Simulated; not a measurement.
A series of calculations on ZnS

**1. Scan**

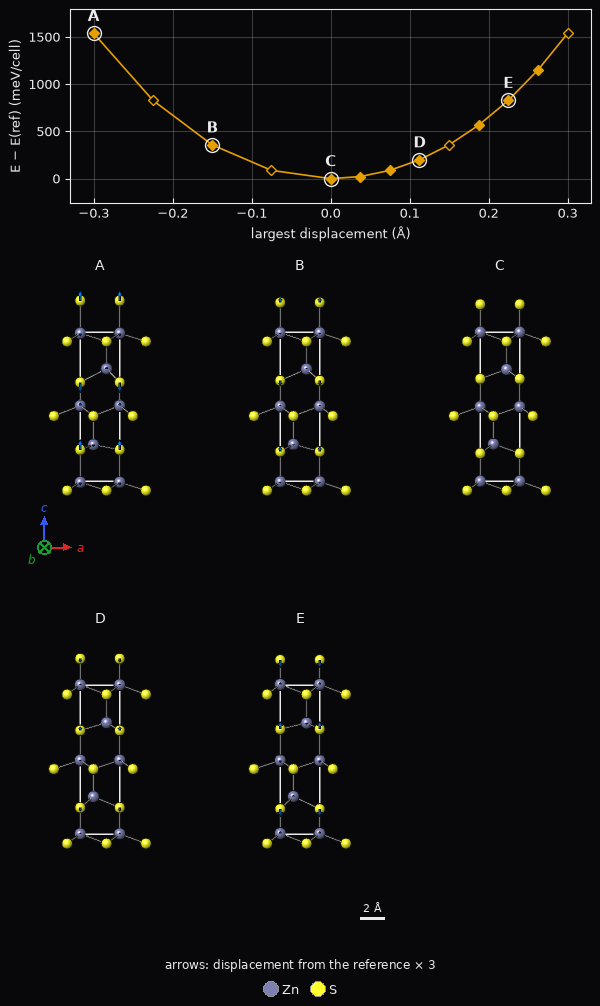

Energy scan for crystalline ZnS (P6_3mc), in which a normal mode at the zone centre is frozen in with the cell fixed, the amplitude being the largest displacement of an atom. The lettered frames are marked on the plot. Hollow markers are points alike by symmetry, not computed again. A ball-and-stick model of the cell of the calculation, repeated 1 × 1 × 1 with one cell outlined, seen along the b axis. Blue arrows: displacements from the reference.

Method: DFT PBE, scalar-relativistic, plane waves, PAW. Set-up: plane-wave cutoff 420 eV; k-point mesh 12 × 12 × 2; occupations gaussian; smearing width 0.05 eV; no spin polarisation. Energies (free energies at the smearing named) are counted from the relaxed crystal.

**Describe the profile.**

The harmonic wavenumber of the mode is 322 cm⁻¹, a stable vibration. The lowest computed point lies at the amplitude 0.00 Å (0 meV/cell). The well is symmetric. At the highest point the shortest interatomic distance is 1.97 Å, against 2.36 Å in the reference. The distortion takes the space group from P6_3mc to P3m1.

**2. Scan**

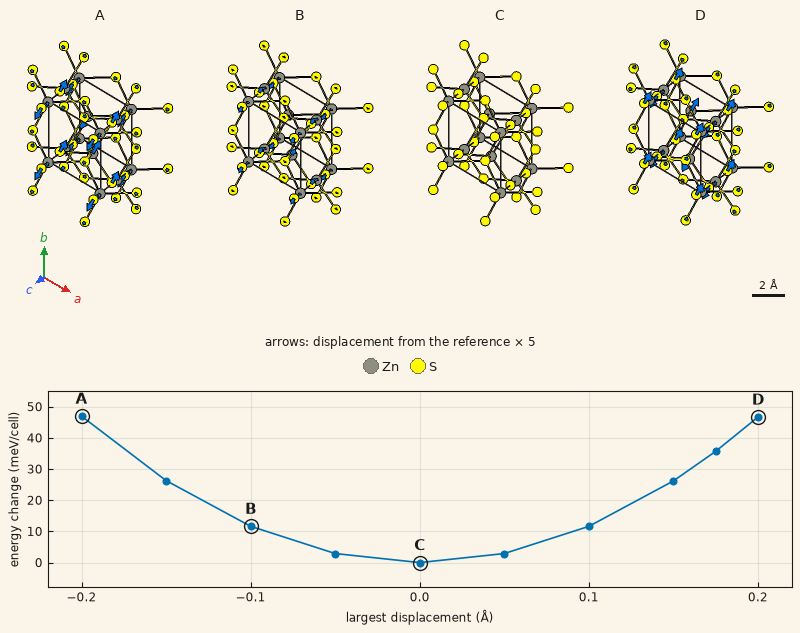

Energy scan for a crystal of ZnS (P6_3mc), in which a normal mode at the zone centre (one arbitrary combination within a set of 2 degenerate modes) is frozen in with the cell fixed, the amplitude being the largest displacement of an atom. The lettered frames are marked on the plot. A ball-and-stick model of the cell of the calculation, repeated 1 × 1 × 1 with one cell outlined, seen along the c axis, with a slight tilt. Blue arrows: displacements from the reference.

Level of theory: DFT PBE, scalar-relativistic, plane waves, PAW. Set-up: plane-wave cutoff 420 eV; k-point mesh 12 × 12 × 2; occupations gaussian; smearing width 0.05 eV; no spin polarisation. Energies (free energies at the smearing named) are counted from the relaxed crystal.

Describe the profile.

The harmonic wavenumber of the mode is 56 cm⁻¹, a stable vibration. Of the computed points the lowest is at the amplitude 0.00 Å, 0.0 meV/cell. At the ends of the scan the energy is 47.0 meV/cell (−0.20 Å) and 46.7 meV/cell (0.20 Å). The well is symmetric.

The computed points:

| largest displacement (Å) | energy change (meV/cell) |
| --- | --- |
| −0.200 | 47.0 |
| −0.150 | 26.3 |
| −0.100 | 11.7 |
| −0.050 | 2.9 |
| 0.000 | 0.0 |
| 0.050 | 2.9 |
| 0.100 | 11.6 |
| 0.150 | 26.2 |
| 0.175 | 35.7 |
| 0.200 | 46.7 |

**3. Softest mode**

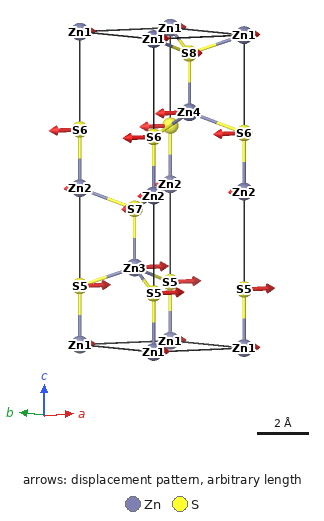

The lowest optical mode of a crystal of ZnS, space group P6₃mc (No. 186), at the zone centre. Displacements are drawn as red arrows; their common scale and sign are arbitrary. A ball-and-stick model of the cell of the calculation, seen from a free direction.

The calculation used DFT PBE, scalar-relativistic, plane waves, PAW.

Input file:
```yaml
crystal:
  lattice:
    - [3.8467234434, 0.0, 0.0]
    - [-1.9233617217, 3.3313602233, 0.0]
    - [0.0, 0.0, 12.5902250239]
  atoms:
    - { symbol: Zn, position: [0.0, 0.0, 5.03469e-05] }
    - { symbol: Zn, position: [0.0, 0.0, 0.5000503469] }
    - { symbol: Zn, position: [0.3333333333, 0.6666666667, 0.2500245137] }
    - { symbol: Zn, position: [0.6666666667, 0.3333333333, 0.7500245137] }
    - { symbol: S, position: [0.0, 0.0, 0.1872896978] }
    - { symbol: S, position: [0.0, 0.0, 0.6872896978] }
    - { symbol: S, position: [0.3333333333, 0.6666666667, 0.4376354415] }
    - { symbol: S, position: [0.6666666667, 0.3333333333, 0.9376354415] }
basis:
  ecutwfc: 420
kpoints:
  mp_grid: { grid: [12, 12, 2] }
hamiltonian:
  xc: pbe
scf:
  occupations: { method: gaussian, width: 0.05 }
output:
  eigenvalues: true
phonons:
  method: fd
  supercell: [1, 1, 1]
  amplitude: 0.02
  eigenvectors: true
  dielectric: false
```

Command:
```bash
dft run input.yaml --threads 2 --pin off --max-ram 5120MiB --backend cpu --events-out ev --progress --plain --runs-dir out
```

Frequencies are those without the non-analytic (LO–TO) term.

Is this crystal at a minimum with respect to the drawn distortion?

Answer. Yes: this softest mode has a real frequency, and so have all others here. That speaks for this wave vector alone: the rest of the zone isn't judged here. This is the E₂ mode (doubly degenerate; one member of the set is drawn) at 1.67 THz, the lowest optical level, Raman-active by symmetry. All motion is along a; atoms of one kind move against one another, with no net shift of any sublattice; it mainly bends the S–Zn bonds; the kinetic energy is shared as Zn 72 %, S 28 %.

Wall-clock times, where recorded: PBE single point (18 runs, 8 atoms), 15 to 73 s each; PBE phonon run, 3.6 min. They ran on 2 threads of Arm Neoverse V2 or Intel Xeon at 2.5 GHz (Skylake/Cascade Lake). The times give a sense of scale, and aren't a controlled comparison. The hosts were shared, and the program was a development build.
